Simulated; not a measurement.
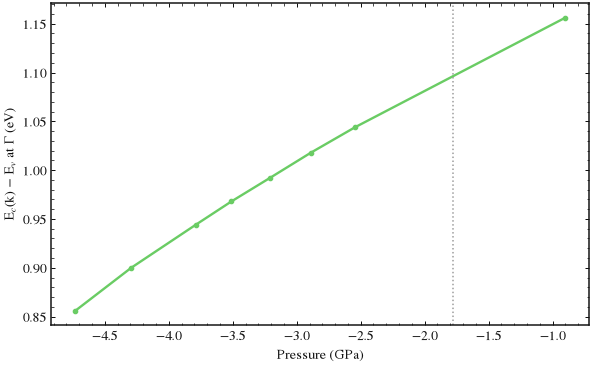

Lowest conduction level at Γ, counted from the valence-band top at Γ. One run is left out (dotted line).

System: wurtzite CuI, space group P6_3mc, 4 atoms in the cell. The cell is scaled at fixed shape and fractional positions. At 28.51 Å³/atom, a = 4.310 Å, c = 7.090 Å (hexagonal axes). Computed with an electronic-structure code: PBEsol, built-in PAW set, no spin polarisation, no spin-orbit coupling, 11×11×6 k mesh, 420 eV cutoff, Fermi-Dirac smearing of 0.03 eV.

| pressure | Γ (eV) | volume (Å³/atom) |
| --- | --- | --- |
| −4.7 GPa | 0.86 | 30.23 |
| −4.3 GPa | 0.90 | 29.66 |
| −3.8 GPa | 0.94 | 29.09 |
| −3.5 GPa | 0.97 | 28.80 |
| −3.2 GPa | 0.99 | 28.51 |
| −2.9 GPa | 1.02 | 28.23 |
| −2.5 GPa | 1.04 | 27.94 |
| −0.9 GPa | 1.16 | 26.80 |

> What does the missing run, at −1.8 GPa, give?

A fit through the other points gives 1.10 eV at Γ (a parabola). The run itself gives 1.10 eV, within 0.01 eV of the estimate.

> What is the pressure coefficient?

A straight line through the points has a slope of +78 at Γ (meV per GPa).

The PAW data sets were made with another functional. Spin-orbit coupling is left out, which matters for I. LDA, GGA and most meta-GGA functionals understate gaps. The usual form of CuI is zincblende.

Timing: 9 timed runs behind this (inputs of 4 atoms) took 27 to 94 s of wall time each (median 29 s), on one thread of Arm Neoverse V2. Launch command: `dft run input.yaml --threads 1 --pin off --max-ram 6144MiB --backend cpu --events-out ev --progress --plain --runs-dir out`. The hosts were shared, and the program was a development build.
